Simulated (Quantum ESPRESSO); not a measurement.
# NaTiO2 (R-3m) in Quantum ESPRESSO: further runs

One crystal, NaTiO2, is run at these levels: PBEsol+U; tasks: projected density of states.

Everything below comes from runs of Quantum ESPRESSO 7.5. Logs are shortened: lines on timing, memory, paths and dates and some standing lists are left out, and cuts for length are marked.

### Step 1. Starting point

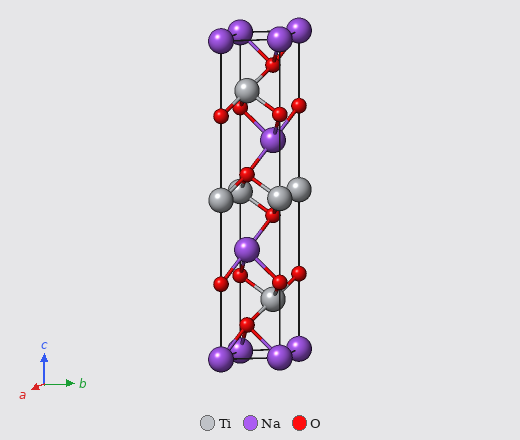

The structure, seen slightly off an axis (titanium light grey, sodium purple, oxygen red).

The cell comes from a database or a generator and needn't be the stable form of this composition.

### Step 2. Projected density of states, PBEsol+U

Input file pw.in:

```
&CONTROL
  calculation = 'scf'
  prefix = 'pwscf'
  outdir = './tmp'
  pseudo_dir = './pseudo'
  tprnfor = .true.
  tstress = .true.
  disk_io = 'low'
/
&SYSTEM
  ibrav = 0
  celldm(1) = 8
  nat = 4
  ntyp = 3
  ecutwfc = 45
  ecutrho = 360
  nbnd = 27
  occupations = 'smearing'
  smearing = 'fd'
  degauss = 0.00367493
/
&ELECTRONS
  conv_thr = 8d-10
  electron_maxstep = 120
  mixing_beta = 0.3
/
ATOMIC_SPECIES
Ti    47.8670 ti_pbesol_v1.4.uspp.F.UPF
Na    22.9898 na_pbesol_v1.5.uspp.F.UPF
O     15.9990 o_pbesol_v1.2.uspp.F.UPF
CELL_PARAMETERS alat
  0.3558806527754   0.2054677906754   1.2753396637647
 -0.3558806527754   0.2054677906754   1.2753396637647
  0.0000000000000  -0.4109355813508   1.2753396637647
ATOMIC_POSITIONS crystal
Ti     0.5000000000    0.5000000000    0.5000000000
Na     0.0000000000    0.0000000000    0.0000000000
O      0.2361963900    0.2361963900    0.2361963900
O      0.7638036100    0.7638036100    0.7638036100
K_POINTS automatic
8 8 8 0 0 0
HUBBARD {ortho-atomic}
U Ti-3d 3.0
```

Input file nscf.in:

```
&CONTROL
  calculation = 'nscf'
  prefix = 'pwscf'
  outdir = './tmp'
  pseudo_dir = './pseudo'
  disk_io = 'low'
/
&SYSTEM
  ibrav = 0
  celldm(1) = 8
  nat = 4
  ntyp = 3
  ecutwfc = 45
  ecutrho = 360
  nbnd = 27
  occupations = 'tetrahedra_opt'
/
&ELECTRONS
  conv_thr = 1d-08
  electron_maxstep = 120
  mixing_beta = 0.3
  startingwfc = 'random'
/
ATOMIC_SPECIES
Ti    47.8670 ti_pbesol_v1.4.uspp.F.UPF
Na    22.9898 na_pbesol_v1.5.uspp.F.UPF
O     15.9990 o_pbesol_v1.2.uspp.F.UPF
CELL_PARAMETERS alat
  0.3558806527754   0.2054677906754   1.2753396637647
 -0.3558806527754   0.2054677906754   1.2753396637647
  0.0000000000000  -0.4109355813508   1.2753396637647
ATOMIC_POSITIONS crystal
Ti     0.5000000000    0.5000000000    0.5000000000
Na     0.0000000000    0.0000000000    0.0000000000
O      0.2361963900    0.2361963900    0.2361963900
O      0.7638036100    0.7638036100    0.7638036100
K_POINTS automatic
12 12 12 0 0 0
HUBBARD {ortho-atomic}
U Ti-3d 3.0
```

Input file projwfc.in:

```
&PROJWFC
  prefix = 'pwscf'
  outdir = './tmp'
  filpdos = 'p'
  Emin = -3
  Emax = 22
  DeltaE = 0.05
/
```

Potentials or basis: GBRV 1.5 PBEsol.

The run is started by

```console
OMP_NUM_THREADS=1 mpirun -n 2 pw.x -nk 2 -in pw.in > pw.out
OMP_NUM_THREADS=1 mpirun -n 2 pw.x -nk 2 -in nscf.in > nscf.out
OMP_NUM_THREADS=1 mpirun -n 1 projwfc.x -in projwfc.in > projwfc.out
```

pw.out:

```text
This program is part of the open-source Quantum ESPRESSO suite
     for quantum simulation of materials; please cite
[... 6 lines left out ...]
     using ibrav=0 with symmetry is DISCOURAGED, use correct ibrav instead

     K-points division:     npool     =       2
     Subspace diagonalization in iterative solution of the eigenvalue problem:
     a serial algorithm will be used

     G-vector sticks info
     --------------------
     sticks:   dense  smooth     PW     G-vecs:    dense   smooth      PW
     Sum        1691     841    287                33025    11647    2317

     Using Slab Decomposition

     bravais-lattice index     =            0
     lattice parameter (alat)  =       8.0000  a.u.
     unit-cell volume          =     286.4806 (a.u.)^3
     number of atoms/cell      =            4
     number of atomic types    =            3
     number of electrons       =        33.00
     number of Kohn-Sham states=           27
     kinetic-energy cutoff     =      45.0000  Ry
     charge density cutoff     =     360.0000  Ry
     scf convergence threshold =      8.0E-10
     mixing beta               =       0.3000
     number of iterations used =            8  plain     mixing
     Exchange-correlation= SLA  PW   PSX  PSC
                           (   1   4  10   8   0   0   0)
     Hubbard projectors: ortho-atomic
     Hubbard parameters of DFT+U (Dudarev formulation) in eV:
     U(Ti-3d) =  3.0000

     Internal variables: lda_plus_u =T, lda_plus_u_kind = 0

     Internal variables: orbital_resolved =F, hub_pot_fix =F, apply_U = F

     celldm(1)=   8.000000  celldm(2)=   0.000000  celldm(3)=   0.000000
     celldm(4)=   0.000000  celldm(5)=   0.000000  celldm(6)=   0.000000

     crystal axes: (cart. coord. in units of alat)
               a(1) = (   0.355881   0.205468   1.275340 )
               a(2) = (  -0.355881   0.205468   1.275340 )
               a(3) = (   0.000000  -0.410936   1.275340 )

     reciprocal axes: (cart. coord. in units 2 pi/alat)
               b(1) = (  1.404965  0.811157  0.261368 )
               b(2) = ( -1.404965  0.811157  0.261368 )
               b(3) = (  0.000000 -1.622314  0.261368 )

     PseudoPot. # 1 for Ti read from file:
     ti_pbesol_v1.4.uspp.F.UPF
     Pseudo is Ultrasoft + core correction, Zval = 12.0
     Generated by new atomic code, or converted to UPF format
     Using radial grid of  851 points,  6 beta functions with:
                l(1) =   0
                l(2) =   0
                l(3) =   1
                l(4) =   1
                l(5) =   2
                l(6) =   2
     Q(r) pseudized with  6 coefficients,  rinner =    1.000   1.000   1.000
                                                       1.000   1.000

     PseudoPot. # 2 for Na read from file:
     na_pbesol_v1.5.uspp.F.UPF
     Pseudo is Ultrasoft, Zval =  9.0
     Generated by new atomic code, or converted to UPF format
     Using radial grid of  819 points,  5 beta functions with:
                l(1) =   0
                l(2) =   0
                l(3) =   1
                l(4) =   1
                l(5) =   2
     Q(r) pseudized with  8 coefficients,  rinner =    1.250   1.250   1.250
                                                       1.250   1.250

     PseudoPot. # 3 for O  read from file:
     o_pbesol_v1.2.uspp.F.UPF
     Pseudo is Ultrasoft + core correction, Zval =  6.0
     Generated by new atomic code, or converted to UPF format
     Using radial grid of  737 points,  5 beta functions with:
                l(1) =   0
                l(2) =   0
                l(3) =   1
                l(4) =   1
                l(5) =   2
     Q(r) pseudized with  8 coefficients,  rinner =    0.900   0.900   0.900
                                                       0.900   0.900

     atomic species   valence    mass     pseudopotential
     Ti               12.00    47.86700     Ti( 1.00)
     Na                9.00    22.98980     Na( 1.00)
     O                 6.00    15.99900     O ( 1.00)

     12 Sym. Ops., with inversion, found

   Cartesian axes

     site n.     atom                  positions (alat units)
         1        Ti     tau(   1) = (   0.0000000   0.0000000   1.9130095  )
         2        Na     tau(   2) = (   0.0000000   0.0000000   0.0000000  )
         3        O      tau(   3) = (  -0.0000000  -0.0000000   0.9036919  )
         4        O      tau(   4) = (  -0.0000000   0.0000000   2.9223271  )

     number of k points=    65  Fermi-Dirac smearing, width (Ry)=  0.0037
                       cart. coord. in units 2pi/alat
        k(    1) = (   0.0000000   0.0000000   0.0000000), wk =   0.0039062
        k(    2) = (   0.0000000  -0.2027893   0.0326710), wk =   0.0234375
        k(    3) = (   0.0000000  -0.4055786   0.0653421), wk =   0.0234375
        k(    4) = (   0.0000000  -0.6083679   0.0980131), wk =   0.0234375
        k(    5) = (   0.0000000   0.8111571  -0.1306841), wk =   0.0117188
        k(    6) = (  -0.1756207  -0.1013946   0.0653421), wk =   0.0234375
[... 57 lines left out ...]
        k(   64) = (   1.2293447   0.5069732  -0.1306841), wk =   0.0234375
        k(   65) = (   0.0000000   0.0000000  -0.3920524), wk =   0.0039062

     Dense  grid:    33025 G-vectors     FFT dimensions: (  72,  72,  72)

     Smooth grid:    11647 G-vectors     FFT dimensions: (  45,  45,  45)

     Check: negative core charge=   -0.000010

     Initial potential from superposition of free atoms

     starting charge      31.9935, renormalised to      33.0000

     negative rho (up, down):  9.947E-04 0.000E+00

     STARTING HUBBARD OCCUPATIONS:

     =================== HUBBARD OCCUPATIONS ===================
     ------------------------ ATOM    1 ------------------------
     Tr[ns(  1)] =   1.00000
     eigenvalues:
       0.100  0.100  0.100  0.100  0.100
     eigenvectors (columns):
       1.000  0.000  0.000  0.000  0.000
       0.000  1.000  0.000  0.000  0.000
       0.000  0.000  1.000  0.000  0.000
       0.000  0.000  0.000  1.000  0.000
       0.000  0.000  0.000  0.000  1.000
     occupation matrix ns (before diag.):
       0.100  0.000  0.000  0.000  0.000
       0.000  0.100  0.000  0.000  0.000
       0.000  0.000  0.100  0.000  0.000
       0.000  0.000  0.000  0.100  0.000
       0.000  0.000  0.000  0.000  0.100

     Number of occupied Hubbard levels =    1.0000

     Atomic wfc used for Hubbard projectors are orthogonalized

     Starting wfcs are   23 randomized atomic wfcs +    4 random wfcs

     Self-consistent Calculation

     iteration #  1     ecut=    45.00 Ry     beta= 0.30
     Davidson diagonalization with overlap
     ethr =  1.00E-02,  avg # of iterations =  5.5

     =================== HUBBARD OCCUPATIONS ===================
     ------------------------ ATOM    1 ------------------------
     Tr[ns(  1)] =   1.96662
     eigenvalues:
       0.172  0.172  0.180  0.229  0.229
     eigenvectors (columns):
      -0.000  0.000 -1.000 -0.000  0.000
       0.216  0.716  0.000 -0.478 -0.460
       0.716 -0.216 -0.000 -0.460  0.478
      -0.635  0.191  0.000 -0.519  0.539
      -0.191 -0.635  0.000 -0.539 -0.519
     occupation matrix ns (before diag.):
       0.180  0.000  0.000  0.000  0.000
       0.000  0.197  0.000 -0.000  0.028
       0.000  0.000  0.197  0.028  0.000
       0.000 -0.000  0.028  0.204 -0.000
       0.000  0.028  0.000 -0.000  0.204

     Number of occupied Hubbard levels =    1.9666

     negative rho (up, down):  9.960E-04 0.000E+00

     total energy              =    -278.97998264 Ry
     estimated scf accuracy    <       0.65641385 Ry

     iteration #  2     ecut=    45.00 Ry     beta= 0.30
     Davidson diagonalization with overlap
     ethr =  1.99E-03,  avg # of iterations =  1.9

     negative rho (up, down):  8.775E-04 0.000E+00
[... 94 lines left out ...]
     iteration # 13     ecut=    45.00 Ry     beta= 0.30
     Davidson diagonalization with overlap
     ethr =  3.66E-12,  avg # of iterations =  1.7

     negative rho (up, down):  7.458E-04 0.000E+00

     End of self-consistent calculation

     =================== HUBBARD OCCUPATIONS ===================
     ------------------------ ATOM    1 ------------------------
     Tr[ns(  1)] =   2.20198
     eigenvalues:
       0.196  0.196  0.235  0.235  0.239
     eigenvectors (columns):
      -0.000 -0.000  0.000  0.000  1.000
      -0.176 -0.367 -0.913 -0.006  0.000
      -0.367  0.176  0.006 -0.913  0.000
       0.824 -0.395  0.003 -0.407  0.000
       0.395  0.824 -0.407 -0.003  0.000
     occupation matrix ns (before diag.):
       0.239  0.000  0.000  0.000  0.000
       0.000  0.229  0.000 -0.000  0.014
       0.000  0.000  0.229  0.014  0.000
       0.000 -0.000  0.014  0.203 -0.000
       0.000  0.014  0.000 -0.000  0.203

     Number of occupied Hubbard levels =    2.2020

          k = 0.0000 0.0000 0.0000 (  1443 PWs)   bands (ev):

   -47.0817 -40.5665 -23.4052 -23.2663 -23.2663 -12.7507 -12.5878 -12.5878
    -8.7961  -7.4537   3.9572   5.8704   5.8704   7.4641   7.9127   7.9127
    12.1085  12.1085  12.6923  13.5480  14.9212  14.9212  17.4036  19.4831
    25.4648  27.2323  27.2323

          k = 0.0000-0.2028 0.0327 (  1453 PWs)   bands (ev):

   -47.0727 -40.5630 -23.3876 -23.3402 -23.2809 -12.7359 -12.6308 -12.5954
    -8.6210  -7.4981   4.2116   5.5664   5.9431   7.1700   7.6268   7.7007
    12.0603  12.3545  12.7570  14.0724  14.7946  14.9320  18.1811  19.6582
    24.5081  25.7602  27.5075
[... 274 lines left out ...]
          k = 0.8781 0.1014-0.1634 (  1470 PWs)   bands (ev):

   -47.0126 -40.5401 -23.6612 -23.5235 -23.2696 -12.8054 -12.7277 -12.6324
    -7.6847  -7.5367   4.6102   5.0829   5.6922   6.1234   6.3615   6.7698
    12.2216  12.9898  13.0750  14.9833  15.1462  18.3619  19.4955  21.3606
    21.8291  23.0449  24.5422

          k = 0.8781-0.1014-0.1307 (  1474 PWs)   bands (ev):

   -47.0126 -40.5402 -23.6611 -23.5235 -23.2695 -12.8069 -12.7275 -12.6329
    -7.6656  -7.5545   4.8041   4.9572   5.6378   6.3036   6.3333   6.5351
    12.3552  12.9522  13.0966  14.9495  15.1127  18.9411  19.0491  20.8751
    22.6920  22.8042  24.3742

          k = 0.7025 0.4056-0.1634 (  1465 PWs)   bands (ev):

   -47.0186 -40.5425 -23.7571 -23.3657 -23.2813 -12.8606 -12.6420 -12.6392
    -7.9038  -7.4176   3.9055   5.2224   6.0755   6.1470   6.9046   7.0816
    11.2352  13.3845  13.4127  15.1658  15.2390  17.0423  19.2910  20.6034
    21.8293  23.7156  25.7421
[... 141 lines left out ...]
          k = 0.0000 0.0000-0.3921 (  1426 PWs)   bands (ev):

   -47.0819 -40.5666 -23.4044 -23.2663 -23.2663 -12.7777 -12.5878 -12.5878
    -8.5524  -7.7055   4.7543   5.9120   5.9120   6.1947   7.8389   7.8389
    12.1216  12.1216  12.7388  14.9693  14.9693  15.4257  16.0644  18.9315
    25.3651  26.4925  26.4925

     the Fermi energy is    11.9058 ev

!    total energy              =    -279.02079545 Ry
     estimated scf accuracy    <          9.8E-11 Ry
     smearing contrib. (-TS)   =      -0.00130439 Ry
     internal energy E=F+TS    =    -279.01949107 Ry

     The total energy is F=E-TS. E is the sum of the following terms:
     one-electron contribution =    -114.99963897 Ry
     hartree contribution      =      73.19072870 Ry
     xc contribution           =     -46.59617575 Ry
     ewald contribution        =    -190.80328428 Ry
     Hubbard energy            =       0.18887925 Ry

     convergence has been achieved in  13 iterations

     negative rho (up, down):  7.458E-04 0.000E+00

     Forces acting on atoms (cartesian axes, Ry/au):

     atom    1 type  1   force =    -0.00000000    0.00000000    0.00000000
     atom    2 type  2   force =     0.00000000    0.00000000    0.00000000
     atom    3 type  3   force =     0.00000000   -0.00000000    0.00125160
     atom    4 type  3   force =     0.00000000    0.00000000   -0.00125160

     Total force =     0.001770     Total SCF correction =     0.000002

     Computing stress (Cartesian axis) and pressure

     negative rho (up, down):  7.458E-04 0.000E+00
          total   stress  (Ry/bohr**3)                   (kbar)     P=      -12.39
  -0.00022106   0.00000000  -0.00000000          -32.52        0.00       -0.00
  -0.00000000  -0.00022106  -0.00000000           -0.00      -32.52       -0.00
   0.00000000   0.00000000   0.00018952            0.00        0.00       27.88

=------------------------------------------------------------------------------=
   JOB DONE.
=------------------------------------------------------------------------------=
```

Wall time 2.7 min (2 MPI ranks of Arm Neoverse V2, shared host); peak memory 0.34 GiB.

What came out:

- Free energy: -3796.2713 eV
- Pressure: -1.2 GPa
- Largest force: 0.032 eV/Å
- Band gap on the k mesh: none (metal or under the smearing width)
- Loewdin charges: Ti +1.38; Na +0.71; O -0.96 e

Forces in eV/Å, atoms in the order of the input:
```
Ti   0.000  0.000  0.000
Na   0.000  0.000  0.000
O    0.000  0.000  0.032
O    0.000  0.000 -0.032
```

Stress tensor (GPa, compression positive):
```
-3.25  0.00  0.00
 0.00 -3.25  0.00
 0.00  0.00  2.79
```

States per cell in windows of 1 eV (zero at the Fermi level; states under -8 eV left out):
```
from (eV)  total  Ti#1 d wfc4  O#3 p wfc2  O#4 p wfc2  Na#2 s wfc3  Ti#1 s wfc3  O#3 s wfc1
     -8.0   2.05         0.27        0.76        0.76         0.08         0.13        0.01
     -7.0   3.15         0.37        1.27        1.27         0.05         0.07        0.02
     -6.0   4.60         0.58        1.93        1.93         0.02         0.03        0.01
     -5.0   2.38         0.07        1.12        1.12         0.01         0.00        0.00
     -4.0   0.00         0.00        0.00        0.00         0.00         0.00        0.00
     -3.0   0.00         0.00        0.00        0.00         0.00         0.00        0.00
     -2.0   0.00         0.00        0.00        0.00         0.00         0.00        0.00
     -1.0   1.00         0.85        0.05        0.05         0.01         0.01        0.00
      0.0   2.88         2.55        0.13        0.13         0.01         0.01        0.00
      1.0   3.35         3.07        0.10        0.10         0.03         0.00        0.01
      2.0   2.07         1.38        0.14        0.14         0.21         0.02        0.06
      3.0   2.47         1.79        0.22        0.22         0.08         0.02        0.05
      4.0   0.50         0.06        0.04        0.04         0.21         0.05        0.02
      5.0   0.97         0.07        0.05        0.05         0.35         0.10        0.01
      6.0   0.87         0.03        0.03        0.03         0.13         0.17        0.01
      7.0   1.65         0.03        0.04        0.04         0.25         0.23        0.01
```

Eigenvalues of the final occupation matrices:
| site | spin | trace | eigenvalues |
| --- | --- | --- | --- |
| Ti 1 3d | each | 1.10 | 0.20 0.20 0.24 0.24 0.24 |

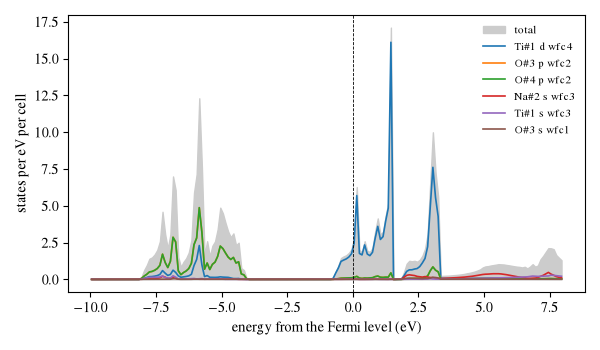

Density of states, up to where the computed bands end.

Caveat: an odd number of electrons without spin polarisation forces a metal; a magnetic or distorted state may lie lower; U without spin polarisation on a metal has little footing.

[end of part 1 of 2]
